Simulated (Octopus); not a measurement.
# PbO (Litharge) (P4/nmm) in Octopus: reference runs

How does PbO (Litharge) come out in PBEsol? The cell is run as given.

All numbers are computed with Octopus 16.4; they aren't measurements. Logs are shortened: lines on timing, memory, paths and dates and some standing lists are left out, and cuts for length are marked.

**1. The crystal as given**

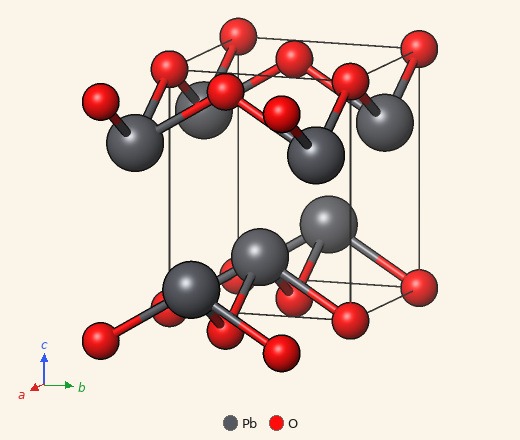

The structure, seen slightly off an axis (lead dark grey, oxygen red).

**2. Single point, PBEsol**

The input, inp:

```
CalculationMode = gs
UnitsOutput = eV_Angstrom
PeriodicDimensions = 3
ExperimentalFeatures = yes
PseudopotentialSet = pseudodojo_pbesol
%LatticeParameters
 1*angstrom | 1*angstrom | 1*angstrom
%
%LatticeVectors
 3.99 | 0 | 0
 0 | 3.99 | 0
 0 | 0 | 5.01
%
%ReducedCoordinates
 "Pb" | 0.5 | 0 | 0.76
 "Pb" | 0 | 0.5 | 0.24
 "O" | 0.5 | 0.5 | 0
 "O" | 0 | 0 | 0
%
%Spacing
 0.11735294*angstrom | 0.11735294*angstrom | 0.11928571*angstrom
%
DerivativesOrder = 8
%KPointsGrid
 7 | 7 | 6
%
KPointsUseSymmetries = yes
XCFunctional = gga_x_pbe_sol + gga_c_pbe_sol
SmearingFunction = fermi_dirac
Smearing = 0.05*eV
ExtraStates = 8
Eigensolver = chebyshev_filter
ConvRelDens = 3e-7
MaximumIter = 120
%Output
 density | cube
 elf | cube
 potential | cube
%
```

Potentials or basis: pseudodojo_pbesol (PseudoDojo 0.4, PBEsol).

The run is started by

```bash
$ OMP_NUM_THREADS=1 octopus > out.log
```

out.log:

```text
Running octopus

[... 13 lines left out ...]

Input: [AllElectronType = no]
Input: [PseudopotentialSet = pseudodojo_pbesol]
Reading Coordinates from ReducedCoordinates block

****************************** Species *******************************
  Species 'Pb'
    type             : pseudopotential
    file             : 'Pb.upf'
    file format      : UPF2
    valence charge   : 14.0
    atomic number    :  82
    form on file     : kleinman-bylander
    lmax             : 2
    llocal           : -1
    projectors per l : 2
    total projectors : 6
    application form : kleinman-bylander
    orbitals         :  9
    bound orbitals   :  9

  Species 'O'
    type             : pseudopotential
    file             : 'O.upf'
    file format      : UPF2
    valence charge   : 6.0
    atomic number    :   8
    form on file     : kleinman-bylander
    lmax             : 2
    llocal           : -1
    projectors per l : 2
    total projectors : 6
    application form : kleinman-bylander
    orbitals         :  4
    bound orbitals   :  4

**********************************************************************

***************************** Symmetries *****************************
Space group No.  129
International: P4/nmm
Schoenflies: D4h^7
Info: The system has     8 symmorphic symmetries that can be used.
  Index                Rotation matrix                      Fractional translations
    1 :     1   0   0     0   1   0     0   0   1      0.000000    0.000000    0.000000
    2 :    -1   0   0     0  -1   0     0   0   1      0.000000    0.000000    0.000000
    3 :     0  -1   0    -1   0   0     0   0  -1      0.000000    0.000000    0.000000
    4 :     0   1   0     1   0   0     0   0  -1      0.000000    0.000000    0.000000
    5 :     0  -1   0     1   0   0     0   0  -1      0.000000    0.000000    0.000000
    6 :     0   1   0    -1   0   0     0   0  -1      0.000000    0.000000    0.000000
    7 :    -1   0   0     0   1   0     0   0   1      0.000000    0.000000    0.000000
    8 :     1   0   0     0  -1   0     0   0   1      0.000000    0.000000    0.000000
Info: The system also has     8 nonsymmorphic symmetries (not used for electrons).
    1 :     0   1   0    -1   0   0     0   0   1     -0.500000   -0.500000    0.000000
    2 :     0  -1   0     1   0   0     0   0   1     -0.500000   -0.500000    0.000000
    3 :     1   0   0     0  -1   0     0   0  -1     -0.500000   -0.500000    0.000000
    4 :    -1   0   0     0   1   0     0   0  -1     -0.500000   -0.500000    0.000000
    5 :    -1   0   0     0  -1   0     0   0  -1     -0.500000   -0.500000    0.000000
    6 :     1   0   0     0   1   0     0   0  -1     -0.500000   -0.500000    0.000000
    7 :     0   1   0     1   0   0     0   0   1     -0.500000   -0.500000    0.000000
    8 :     0  -1   0    -1   0   0     0   0   1     -0.500000   -0.500000    0.000000
**********************************************************************

Input: [CurvMethod = curv_affine]
Input: [DerivativesStencil = stencil_star]

****************************** Lattice *******************************
  Lattice Vectors [A]
    3.990000    0.000000    0.000000
    0.000000    3.990000    0.000000
    0.000000    0.000000    5.010000
  Cell volume =            79.7597 [A^3]
  Reciprocal-Lattice Vectors [A^-1]
    1.574733    0.000000    0.000000
    0.000000    1.574733    0.000000
    0.000000    0.000000    1.254129
  Cell angles [degree]
    alpha =   90.000
    beta  =   90.000
    gamma =   90.000
**********************************************************************

Checking if the generated full k-point grid is symmetric

    40 k-points generated from parameters :
 ---------------------------------------------------
[... 101 lines left out ...]

Info: Pseudopotential for O
  Radii for localized parts:
    local part     =  1.2 A
    non-local part =  1.1 A
    orbitals       =  3.8 A

Input: [RelativisticCorrection = non_relativistic]
[... 11 lines left out ...]
      Block       2 contains       4 states:       5 -       8
      Block       3 contains       4 states:       9 -      12
      Block       4 contains       4 states:      13 -      16
      Block       5 contains       4 states:      17 -      20
      Block       6 contains       4 states:      21 -      24
      Block       7 contains       4 states:      25 -      28
Info: Ground-state allocation done.
Info: Could not find 'restart/gs' directory for restart.
[... 18 lines left out ...]
** Warning:
**   Cannot do LCAO for all states because there are not enough atomic orbitals.
**   Required: 28. Available: 26. 2 orbitals will be randomized.

Info: Unnormalized total charge =     40.012642
Info: Renormalized total charge =     40.000000

** Warning:
**   Symmetrization discrepancy ratio (scalar) =  1.87202E-05

Info: Setting up Hamiltonian.
Info: Performing initial LCAO calculation with     26 orbitals.
Info: Getting Hamiltonian matrix elements.

Eigenvalues [eV]
 #st  Spin   Eigenvalue      Occupation
#k =       1, k = (  0.000000,  0.000000,  0.000000)
   1   --   -17.556211       2.000000
   2   --   -16.663145       2.000000
   3   --   -11.863378       2.000000
   4   --   -11.863378       2.000000
   5   --   -11.800797       2.000000
   6   --   -11.703464       2.000000
[... 18 lines left out ...]
  25   --    10.674862       0.000000
  26   --    10.674862       0.000000
#k =       2, k = (  0.142857,  0.000000,  0.000000)
   1   --   -17.452037       2.000000
   2   --   -16.604434       2.000000
   3   --   -11.597818       2.000000
   4   --   -11.376292       2.000000
   5   --   -11.360790       2.000000
   6   --   -11.303896       2.000000
[... 18 lines left out ...]
  25   --    10.899869       0.000000
  26   --    11.069025       0.000000
[... 38 further k-points ...]
Fermi energy =     6.569197 eV
Generating random wavefunctions for states       27 and above
Orthogonalizing wavefunctions.
Info: Ground-state restart information will be written to 'restart/gs'.
Info: SCF using complex wavefunctions.
Info: Starting SCF iteration.

** Warning:
**   Symmetrization discrepancy ratio (scalar) =  2.18966E-02

*********************** SCF CYCLE ITER #    1 ************************
 etot  = -4.86590824E+03 abs_ev   =  1.37E+02 rel_ev   =  4.13E-01
 ediff =        1.79E+02 abs_dens =  4.44E+00 rel_dens =  1.11E-01
Matrix vector products: 1000
Converged eigenvectors: 0

#  State  KPoint  Eigenvalue [eV]  Occupation    Error
      1       1      -17.582398    2.000000   ( 3.8E-04)
      1       3      -17.579560    2.000000   ( 1.5E-03)
      1       8      -17.573933    2.000000   ( 2.2E-03)
      1      19      -17.570923    2.000000   ( 3.8E-03)
      1       2      -17.533215    2.000000   ( 8.0E-04)
      1       5      -17.530807    2.000000   ( 1.6E-03)
      1      11      -17.525980    2.000000   ( 2.6E-03)
      1      22      -17.523285    2.000000   ( 4.6E-03)
[... 23 lines left out ...]
     28      17       19.605120    0.000000   ( 2.8E-01)
     28      25       19.661568    0.000000   ( 3.2E-01)
     28       9       19.750059    0.000000   ( 3.4E-01)
     28      29       19.812607    0.000000   ( 2.7E-01)
     28      40       20.104640    0.000000   ( 3.0E-01)
     28      12       20.171034    0.000000   ( 3.5E-01)
     28      26       20.788155    0.000000   ( 3.5E-01)
     28      22       20.933213    0.000000   ( 3.5E-01)

Density of states:

-----------%----------------------------------------------------------
-----------%----------------------------------------------------------
-----------%----------------------------------------------------------
-----------%----------------------------------------------------------
-----------%----------------------------------------------------------
-----------%----------------------------------------------------------
----------%%----------------------------------------------------------
----------%%----------------------------------------------------------
-%--------%%---------------%---------------%--------------------------
%%--------%%%---------%%--%%%%%--%%-------%%--%%%%%%%-----------------
                                       ^

Fermi energy =     4.115486 eV

**********************************************************************

*********************** SCF CYCLE ITER #    2 ************************
 etot  = -4.69906400E+03 abs_ev   =  4.26E+01 rel_ev   =  1.48E-01
 ediff =        6.13E+00 abs_dens =  3.22E+00 rel_dens =  8.05E-02
Matrix vector products: 1000
Converged eigenvectors: 0
[... 199 lines left out ...]
*********************** SCF CYCLE ITER #   19 ************************
 etot  = -4.72130661E+03 abs_ev   =  3.84E-06 rel_ev   =  1.30E-08
 ediff =        1.82E-06 abs_dens =  4.10E-06 rel_dens =  1.02E-07
Matrix vector products: 1000
Converged eigenvectors: 0

#  State  KPoint  Eigenvalue [eV]  Occupation    Error
      1       1      -14.484970    2.000000   ( 7.2E-08)
      1       3      -14.478219    2.000000   ( 7.2E-08)
      1       8      -14.464660    2.000000   ( 6.2E-08)
      1      19      -14.457852    2.000000   ( 6.6E-08)
      1       2      -14.443287    2.000000   ( 8.5E-08)
      1       5      -14.438464    2.000000   ( 6.9E-08)
      1      11      -14.428809    2.000000   ( 6.9E-08)
      1      22      -14.423977    2.000000   ( 7.1E-08)
[... 23 lines left out ...]
     28       6       14.683663    0.000000   ( 6.0E-02)
     28      39       14.713496    0.000000   ( 6.6E-02)
     28      40       14.740430    0.000000   ( 9.5E-02)
     28      28       14.817730    0.000000   ( 1.1E-01)
     28      33       15.079833    0.000000   ( 7.9E-02)
     28       7       15.164672    0.000000   ( 2.5E-02)
     28      10       15.350239    0.000000   ( 5.5E-02)
     28      15       15.418230    0.000000   ( 1.0E-01)

Density of states:

-----%----------------------------------------------------------------
-----%%---------------------------------------------------------------
-----%%---------------------------------------------------------------
-----%%---------------------------------------------------------------
-----%%---------------------------------------------------------------
-----%%---------------------------------------------------------------
-%---%%---------------------------------------------------------------
-%---%%--------------------------------%------------------------------
-%---%%-%---------------%-----------%-%%------------------%%----------
%%---%%%%--------------%%%%-----%%%%%%%%%-------%%%%-%%%%%%%%-%%%%----
                                           ^

Fermi energy =     4.353986 eV

**********************************************************************

Info: SCF converged in   19 iterations

** Warning:
**   Some of the states are not fully converged!

Info: Number of matrix-vector products:      19000
Info: Writing output to static/

Info: Finished writing information to 'restart/gs'.

Octopus emitted 24 warnings.
```

Run time: 13 min. Hardware: 1 thread of Arm Neoverse V2, shared host; peak memory 2.1 GiB.

Results:

| Item | Value |
| --- | --- |
| Free energy | -4721.3067 eV |
| Largest force | 0.251 eV/Å |
| Band gap on the k mesh | 1.35 eV, indirect (least direct gap 2.28 eV) |

Forces on the atoms (eV/Å):
```
Pb   0.000  0.000  0.251
Pb   0.000  0.000 -0.251
O    0.000  0.000  0.000
O    0.000  0.000  0.000
```

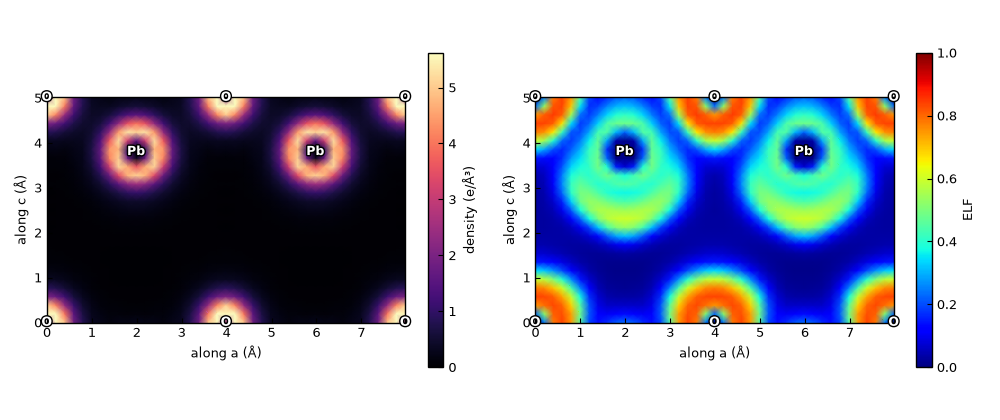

Density (left) and ELF (right) in the ac plane at y = 0.000 (fractional), which holds Pb and O. Only atoms in the plane are labelled. Both are smooth pseudo-fields of the valence electrons: close to the nuclei they are not physical.

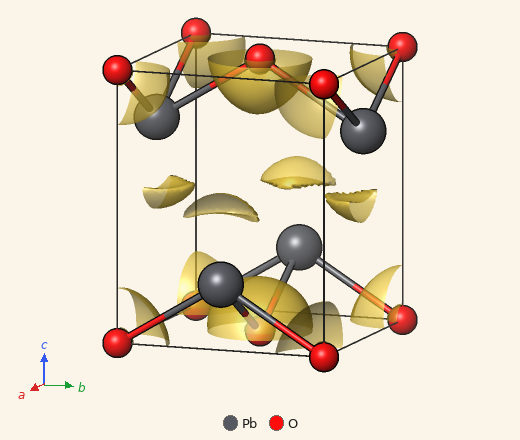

Surface of ELF = 0.54, just under the lower of the main maxima, in one cell; it is cut at the cell's faces.

The highest ELF values outside the cores: 0.85 in the shell around O, 0.6 Å from O; 0.60 beside Pb, off the lines to its neighbours, 1.5 Å from Pb.

Caveat: spin-orbit coupling is left out, which moves the levels of the heavy elements; an odd mesh through Γ misses points on the zone boundary, where band edges often lie.
